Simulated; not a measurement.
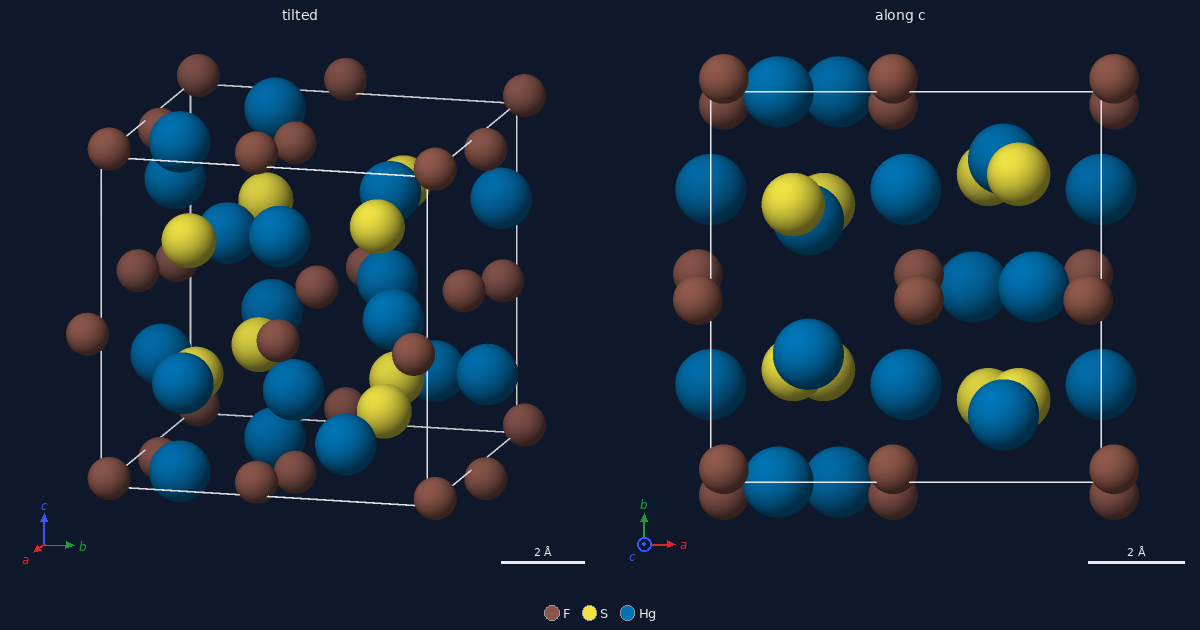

Spheres-only drawing of the structure, looking slightly off an axis and along the c axis. The conventional unit cell is drawn as a box. Cell: a = 8.18 Å, b = 8.18 Å, c = 8.18 Å, α = 90.00°, β = 90.00°, γ = 90.00°.

Provenance: a structure as deposited in the Crystallography Open Database, scaled to 102.9 % of the listed volume. What is shown is the relaxed result from the program, DFT, PAW plane waves, r2SCAN.

What can be read from this drawing?

Answer. Formula: Hg3S2F2. It belongs to space group I2_13 (No. 199) and has a body-centred cubic lattice. Atoms per cell: 28 (12 Hg, 8 S, 8 F).

Method used: unnamed code, DFT, PAW plane waves, r2SCAN. It ran with E_cut = 500 eV, k-points about 0.22 Å⁻¹ apart, Fermi-Dirac smearing of 0.066 eV, no spin polarisation.

What does the calculation say: metal or gapped?

Answer. A semiconductor at this level, with a gap of 2.44 eV on the k-mesh.

Predict the Bader charges.

Answer. Hg +0.80 e; S -0.42 e; F -0.78 e.

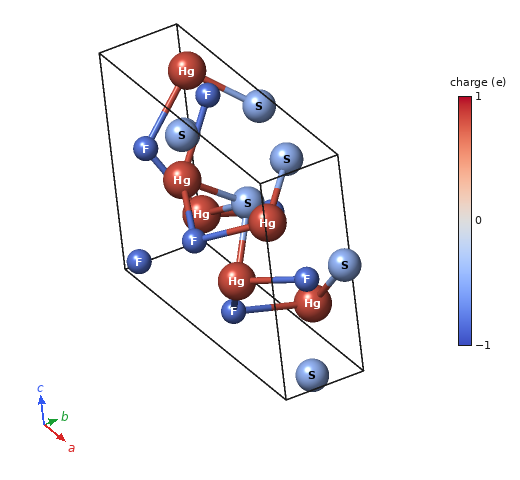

The atoms coloured by those charges. The run's cell of 14 atoms is drawn, so axes and origin can differ from the first picture.

Is this an equilibrium geometry for the method given?

Answer. Yes. All forces vanish to within 0.01 eV/Å. The pressure is 0.0 GPa, close to zero.

The run behind this (14 atoms in its input) took 6.7 min of wall time on 2 threads of Arm Neoverse V1. The command was `dft run input.yaml --threads 2 --pin off --max-ram 3584MiB --backend cpu --events-out ev --progress --plain --runs-dir out`. The host was shared, and the program was a development build.
